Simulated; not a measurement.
**Run report: Ba8Ti8O23 (charge +2), geometry relaxation (part 3 of 3)**

Ba8Ti8O23 (defect cell, 39 atoms in the cell, total charge +2); DFT PBE, scalar-relativistic, plane waves, PAW, PAW set soft_1, no spin polarisation; cutoff 420 eV, 2×2×2 k-mesh, Gaussian smearing of 0.02 eV. The structure derives from an entry of the Crystallography Open Database. It belongs to a series of runs on one base structure; here: end point A relaxed.

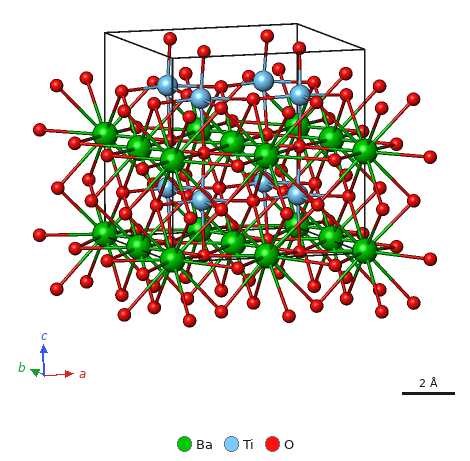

Figure 1. The geometry at step 6 of the log (ball-and-stick view of the cell of the calculation, seen slightly off an axis; bonded neighbours outside the cell are drawn too).

## Trajectory as extended XYZ, continued
```
39
Lattice="7.9682 0.0000 0.0000 0.0000 5.6741 5.6916 0.0000 -5.6741 5.6916" Properties=species:S:1:pos:R:3:forces:R:3 step=4 energy=-80732.52181
Ba    0.0288   -0.0298    0.0539    0.0177   0.0259   0.0511
Ti    2.0102   -0.0153    2.9063    0.0671   0.1836   0.3243
O    -0.0333   -0.0053    2.8181   -0.1735  -0.0409  -0.0918
O     1.9727   -1.3914    4.2345    0.0599  -0.0749  -0.1498
O     1.9714    1.4094    4.2260    0.0466  -0.1278  -0.1272
Ba    0.0300   -2.8176    2.8389    0.0143   0.0087   0.0585
Ti    1.9444   -2.7989    5.7914   -0.2234  -0.1074   0.4372
O    -0.0328   -2.7811    5.7010   -0.0263   0.1330   0.0771
O     1.9836   -4.2302    7.0743   -0.0045   0.0637  -0.2980
O     1.9869   -1.4522    7.0732   -0.0088   0.0438  -0.1250
Ba    0.0380    2.8140    2.9140   -0.0559  -0.0419  -0.0907
Ti    1.9403    2.8394    5.7775    0.0712  -0.1521   0.0803
O     0.0158    2.8495    5.6635   -0.0508  -0.0008  -0.0100
O     1.9956    1.4438    7.0562   -0.0328   0.0451   0.0577
O     1.9878    4.2416    7.0858   -0.0063  -0.0017  -0.0918
Ba    0.0545    0.0489    5.6866   -0.0581  -0.0780   0.0007
Ti    2.0303   -0.0031    8.6252    0.1327  -0.0647   0.2591
O    -0.0905   -0.0427    8.4398    0.0564  -0.0779  -0.0659
O     1.9928   -1.3918    9.9154   -0.0209   0.2346  -0.1946
O     1.9884    1.3808    9.9039    0.0219  -0.0791  -0.2222
Ba    3.9475   -0.0286    0.0624   -0.0486  -0.0791   0.0261
Ti    6.0103   -0.0071    2.9718    0.0283   0.0729   0.3897
O     3.9592   -0.0036    2.8216    0.1559  -0.0524  -0.0736
O     5.9863   -1.3880    4.3483   -0.0359   0.2892  -0.1930
O     5.9735    1.3899    4.2351    0.0307  -0.1318  -0.2054
Ba    3.9274   -2.8045    2.8525    0.0422  -0.0474  -0.0885
Ti    5.9406   -2.9892    5.6043    0.1457  -0.2783  -0.2275
O     4.0550   -2.7703    5.7106    0.0297   0.1140   0.0333
O     5.9889   -4.1076    7.0847   -0.0512   0.0343   0.1024
Ba    3.9185    2.7911    2.8925    0.1323   0.0506   0.0291
Ti    5.9304    2.8085    5.7818   -0.2392   0.0088   0.3565
O     4.0116    2.8411    5.6476    0.0405   0.0304   0.0550
O     5.9575    1.3549    7.0706    0.0280   0.0330  -0.2156
O     5.9725    4.2094    7.0775   -0.0083   0.0130  -0.0888
Ba    3.9119    0.0459    5.6575    0.0749  -0.0389   0.1415
Ti    5.9910    0.0873    8.6945   -0.0833   0.0629   0.1700
O     4.0170   -0.0463    8.4424   -0.0722  -0.0180  -0.0502
O     5.9553   -1.3992    9.8204    0.0566  -0.0010  -0.1531
O     5.9755    1.4188    9.9517   -0.0524   0.0467   0.1135
39
Lattice="7.9682 0.0000 0.0000 0.0000 5.6741 5.6916 0.0000 -5.6741 5.6916" Properties=species:S:1:pos:R:3:forces:R:3 step=5 energy=-80732.62836
Ba    0.0286   -0.0422    0.0688    0.0021   0.0004   0.0181
Ti    2.0240   -0.0160    2.9538   -0.0264  -0.0027  -0.0189
O    -0.0365   -0.0090    2.7970    0.0167  -0.0019   0.0041
O     1.9836   -1.3997    4.2009    0.0058  -0.0238   0.0225
O     1.9861    1.3905    4.2016    0.0003   0.0258   0.0183
Ba    0.0356   -2.8148    2.8532   -0.0077   0.0123   0.0102
Ti    1.9246   -2.8073    5.8316   -0.0131   0.0214  -0.0088
O    -0.0443   -2.7419    5.7151    0.0132  -0.0047   0.0124
O     1.9845   -4.2229    7.0272    0.0047   0.0107  -0.0082
O     1.9852   -1.4386    7.0591   -0.0063   0.0174  -0.0098
Ba    0.0251    2.8092    2.9142    0.0081  -0.0122   0.0198
Ti    1.9380    2.8308    5.8072    0.0167  -0.0024  -0.0480
O     0.0126    2.8396    5.6527   -0.0095   0.0081   0.0103
O     1.9883    1.4496    7.0495   -0.0034  -0.0125   0.0319
O     1.9876    4.2364    7.0570    0.0022  -0.0005   0.0087
Ba    0.0464    0.0434    5.6976    0.0023   0.0001  -0.0053
Ti    2.0436   -0.0102    8.6490    0.0044  -0.0150  -0.0428
O    -0.1023   -0.0468    8.4251    0.0031  -0.0150  -0.0064
O     1.9884   -1.3781    9.8948   -0.0019  -0.0057  -0.0058
O     1.9851    1.3869    9.8759    0.0045   0.0227   0.0290
Ba    3.9418   -0.0421    0.0740   -0.0059  -0.0042   0.0157
Ti    6.0115   -0.0012    3.0137   -0.0107   0.0046  -0.0061
O     3.9710   -0.0095    2.8015    0.0135  -0.0045  -0.0029
O     5.9868   -1.3660    4.3282   -0.0112   0.0228  -0.0045
O     5.9760    1.3905    4.2196   -0.0099  -0.0093   0.0105
Ba    3.9303   -2.8097    2.8560    0.0002   0.0054   0.0169
Ti    5.9400   -3.0030    5.6145    0.0276  -0.0214  -0.0670
O     4.0731   -2.7296    5.7193   -0.0187  -0.0172   0.0112
O     5.9838   -4.0886    7.0907   -0.0004   0.0036   0.0189
Ba    3.9431    2.7966    2.8997   -0.0084  -0.0114   0.0061
Ti    5.9183    2.8035    5.8252    0.0043  -0.0161  -0.0182
O     4.0073    2.8382    5.6492   -0.0123   0.0056   0.0090
O     5.9539    1.3522    7.0527    0.0030  -0.0042  -0.0192
O     5.9705    4.2047    7.0526    0.0023   0.0125  -0.0020
Ba    3.9225    0.0331    5.6881    0.0063   0.0000  -0.0050
Ti    5.9948    0.0788    8.7101   -0.0043   0.0401  -0.0083
O     4.0118   -0.0423    8.4358    0.0152   0.0024  -0.0073
O     5.9540   -1.4074    9.7849    0.0027  -0.0109   0.0121
O     5.9704    1.4132    9.9663   -0.0092  -0.0202   0.0081
39
Lattice="7.9682 0.0000 0.0000 0.0000 5.6741 5.6916 0.0000 -5.6741 5.6916" Properties=species:S:1:pos:R:3:forces:R:3 step=6 energy=-80732.65412
Ba    0.0110   -0.0414    0.0760   -0.0070   0.0024  -0.0113
Ti    1.9354   -0.0166    2.9492   -0.0482  -0.0035  -0.0053
O     0.0214   -0.0094    2.8005    0.0391   0.0018   0.0050
O     1.9980   -1.4010    4.2032    0.0077  -0.0024   0.0055
O     2.0027    1.3933    4.2052    0.0022   0.0021   0.0115
Ba    0.0187   -2.8102    2.8526   -0.0110  -0.0003   0.0039
Ti    1.9045   -2.8053    5.8279   -0.0088   0.0026  -0.0012
O    -0.0322   -2.7428    5.7171   -0.0093   0.0038  -0.0013
O     1.9958   -4.2208    7.0304    0.0172  -0.0074   0.0070
O     1.9952   -1.4339    7.0570   -0.0049   0.0046   0.0020
Ba    0.0181    2.7983    2.9182   -0.0032   0.0053  -0.0152
Ti    1.9267    2.8296    5.8019   -0.0087  -0.0034  -0.0085
O     0.0329    2.8413    5.6552    0.0093   0.0013  -0.0033
O     2.0007    1.4501    7.0538    0.0083  -0.0037   0.0097
O     2.0043    4.2385    7.0594   -0.0008   0.0003   0.0080
Ba    0.0319    0.0433    5.6909   -0.0026  -0.0057  -0.0003
Ti    1.9179   -0.0103    8.6428   -0.0517  -0.0005  -0.0097
O    -0.0372   -0.0456    8.4337    0.0324   0.0051  -0.0065
O     2.0003   -1.3793    9.8933    0.0106  -0.0032   0.0070
O     1.9900    1.3869    9.8783    0.0052   0.0016   0.0060
Ba    3.9190   -0.0415    0.0672    0.0029   0.0059   0.0052
Ti    5.9259   -0.0004    3.0100   -0.0466   0.0055  -0.0033
O     4.0298   -0.0098    2.8025    0.0312   0.0027  -0.0059
O     5.9964   -1.3674    4.3283    0.0089  -0.0003   0.0032
O     5.9901    1.3901    4.2219    0.0022  -0.0044   0.0051
Ba    3.9109   -2.8143    2.8573   -0.0027   0.0001  -0.0127
Ti    5.9257   -3.0037    5.6102    0.0123   0.0067  -0.0092
O     4.0821   -2.7329    5.7231    0.0096  -0.0054   0.0008
O     5.9996   -4.0872    7.0921    0.0015  -0.0056   0.0062
Ba    3.9321    2.8063    2.8970    0.0023  -0.0037   0.0012
Ti    5.9105    2.8045    5.8220   -0.0019  -0.0014  -0.0055
O     4.0276    2.8393    5.6544   -0.0038   0.0027  -0.0053
O     5.9901    1.3517    7.0523    0.0102  -0.0008  -0.0010
O     5.9906    4.2078    7.0531    0.0048   0.0019   0.0051
Ba    3.9073    0.0326    5.6924    0.0069   0.0050  -0.0034
Ti    5.9325    0.0791    8.7074   -0.0178   0.0029  -0.0140
O     4.0774   -0.0512    8.4226    0.0304   0.0000   0.0091
O     5.9940   -1.4077    9.7869   -0.0040  -0.0087   0.0121
O     5.9673    1.4105    9.9658   -0.0218  -0.0037   0.0091
39
Lattice="7.9682 0.0000 0.0000 0.0000 5.6741 5.6916 0.0000 -5.6741 5.6916" Properties=species:S:1:pos:R:3:forces:R:3 step=7 energy=-80732.65618
Ba    0.0085   -0.0411    0.0738    0.0004   0.0001  -0.0006
Ti    1.9240   -0.0173    2.9470    0.0028  -0.0011   0.0070
O     0.0294   -0.0087    2.8014    0.0009   0.0012  -0.0021
O     2.0008   -1.4017    4.2049    0.0001  -0.0003   0.0018
O     2.0047    1.3935    4.2076   -0.0009   0.0014   0.0025
Ba    0.0153   -2.8092    2.8531   -0.0015  -0.0021   0.0013
Ti    1.9022   -2.8048    5.8273    0.0013  -0.0025  -0.0098
O    -0.0317   -2.7431    5.7180    0.0008  -0.0014   0.0014
O     1.9999   -4.2209    7.0321   -0.0020  -0.0001   0.0008
O     1.9942   -1.4332    7.0578   -0.0001   0.0008  -0.0007
Ba    0.0169    2.7975    2.9161   -0.0003   0.0006   0.0010
Ti    1.9239    2.8289    5.8000    0.0005   0.0002  -0.0059
O     0.0362    2.8415    5.6550   -0.0011  -0.0006  -0.0015
O     2.0034    1.4497    7.0560   -0.0001  -0.0023   0.0005
O     2.0051    4.2385    7.0614   -0.0010   0.0014   0.0001
Ba    0.0300    0.0426    5.6888   -0.0021  -0.0004  -0.0032
Ti    1.9027   -0.0098    8.6406    0.0035   0.0027   0.0097
O    -0.0307   -0.0446    8.4347    0.0067  -0.0014  -0.0028
O     2.0030   -1.3794    9.8941   -0.0037   0.0000   0.0000
O     1.9908    1.3872    9.8798   -0.0002   0.0003   0.0010
Ba    3.9159   -0.0404    0.0662   -0.0011   0.0005  -0.0041
Ti    5.9150    0.0007    3.0069   -0.0018   0.0012   0.0058
O     4.0368   -0.0095    2.8020    0.0039  -0.0004  -0.0019
O     5.9992   -1.3684    4.3281   -0.0005  -0.0019   0.0005
O     5.9920    1.3896    4.2229    0.0002   0.0006   0.0022
Ba    3.9078   -2.8150    2.8551   -0.0036   0.0006   0.0010
Ti    5.9241   -3.0031    5.6093    0.0021   0.0049  -0.0025
O     4.0845   -2.7322    5.7261    0.0008   0.0012   0.0011
O     6.0022   -4.0898    7.0926   -0.0004  -0.0013   0.0004
Ba    3.9306    2.8074    2.8974    0.0001  -0.0003   0.0006
Ti    5.9093    2.8053    5.8205   -0.0006  -0.0001  -0.0082
O     4.0306    2.8399    5.6551    0.0020   0.0004   0.0026
O     5.9961    1.3518    7.0532   -0.0010  -0.0027   0.0016
O     5.9943    4.2082    7.0544    0.0009   0.0007   0.0003
Ba    3.9063    0.0330    5.6915    0.0002  -0.0005  -0.0014
Ti    5.9251    0.0794    8.7062    0.0010   0.0063   0.0068
O     4.0860   -0.0543    8.4206   -0.0017  -0.0014  -0.0039
O     5.9986   -1.4080    9.7891    0.0010   0.0005  -0.0014
O     5.9620    1.4101    9.9663   -0.0054  -0.0049   0.0001
```

The run was set up as follows.

## Input
```yaml
crystal:
  lattice:
    - [7.9682, 0.0, 0.0]
    - [0.0, 5.6741, 5.6916]
    - [0.0, -5.6741, 5.6916]
  atoms:
    - { symbol: Ba, position: [-0.0035164, -0.0005275, 0.0036543] }
    - { symbol: Ti, position: [0.2451032, 0.2475816, 0.2538627] }
    - { symbol: O, position: [-0.0028016, 0.244997, 0.2527157] }
    - { symbol: O, position: [0.2492394, 0.2537035, 0.4934864] }
    - { symbol: O, position: [0.2447687, 0.4992543, 0.2519748] }
    - { symbol: Ba, position: [-0.002791, -0.0059685, 0.493956] }
    - { symbol: Ti, position: [0.249199, 0.2539572, 0.7468196] }
    - { symbol: O, position: [0.0034024, 0.2418889, 0.7475792] }
    - { symbol: O, position: [0.2505988, 0.2536133, 0.999559] }
    - { symbol: O, position: [0.2496683, 0.4945172, 0.7578147] }
    - { symbol: Ba, position: [-0.0011625, 0.4978022, 0.0022141] }
    - { symbol: Ti, position: [0.2420015, 0.7543807, 0.2509324] }
    - { symbol: O, position: [-0.0012615, 0.749583, 0.2442567] }
    - { symbol: O, position: [0.2521036, 0.7494515, 0.4947526] }
    - { symbol: O, position: [0.2497126, 0.9976388, 0.2524158] }
    - { symbol: Ba, position: [-0.0088535, 0.5012912, 0.5047292] }
    - { symbol: Ti, position: [0.2508411, 0.7550208, 0.7543977] }
    - { symbol: O, position: [0.0011382, 0.7489298, 0.7458376] }
    - { symbol: O, position: [0.24855, 0.7533282, 0.9938966] }
    - { symbol: O, position: [0.2517233, 0.9893973, 0.7545709] }
    - { symbol: Ba, position: [0.5011284, -0.0004635, -0.0026031] }
    - { symbol: Ti, position: [0.7523674, 0.2533014, 0.249273] }
    - { symbol: O, position: [0.4970738, 0.249654, 0.2528247] }
    - { symbol: O, position: [0.7513491, 0.2562102, 0.4936206] }
    - { symbol: O, position: [0.7516072, 0.4946207, 0.2574551] }
    - { symbol: Ba, position: [0.4951191, 0.0041396, 0.5032759] }
    - { symbol: Ti, position: [0.7494441, 0.2534216, 0.7542718] }
    - { symbol: O, position: [0.4961799, 0.2461658, 0.7474124] }
    - { symbol: O, position: [0.7522105, 0.2472182, 0.9902342] }
    - { symbol: Ba, position: [0.4935506, 0.5008247, -0.0023717] }
    - { symbol: Ti, position: [0.7520428, 0.7540479, 0.2554056] }
    - { symbol: O, position: [0.4995165, 0.7525781, 0.2483416] }
    - { symbol: O, position: [0.7525627, 0.7505934, 0.499394] }
    - { symbol: O, position: [0.7502667, 0.9994904, 0.2540612] }
    - { symbol: Ba, position: [0.5051619, 0.5036842, 0.5007205] }
    - { symbol: Ti, position: [0.7492047, 0.757447, 0.7517648] }
    - { symbol: O, position: [0.4940048, 0.7489018, 0.7466363] }
    - { symbol: O, position: [0.7543754, 0.7511391, 0.9936773] }
    - { symbol: O, position: [0.7512831, 0.998554, 0.7494504] }
total_charge: 2
basis:
  ecutwfc: 420.0
kpoints:
  mp_grid: { grid: [2, 2, 2] }
hamiltonian:
  xc: pbe
  pseudopotentials: { kind: paw, paw: { folder: soft_1 } }
scf:
  occupations: { method: gaussian, width: 0.02 }
  lower_state_search: "off"
relax:
  f_tol: 0.03
  max_steps: 60
  adjacent_minimum: "off"
```

Run as:
```bash
dft run input.yaml --threads 4 --pin off --max-ram 10240MiB --backend cpu --events-out ev --progress --plain --runs-dir out
```

## Key numbers

```csv
quantity,value
outcome,converged
electrons treated,312
free energy,−80732.6562 eV
Fermi energy,11.227 eV
final volume,514.66 Å³
largest force (length of the vector) at the end,0.011 eV/Å
hardware,"4 threads of Arm Neoverse V2, 24 GiB of memory available, shared host"
wall time,75 s (CPU time 4.9 min)
peak memory,2.5 GiB
```

## Notes

The cell is charged and computed with a neutralising background, so its energy and pressure depend on the cell and aren't those of a real crystal.
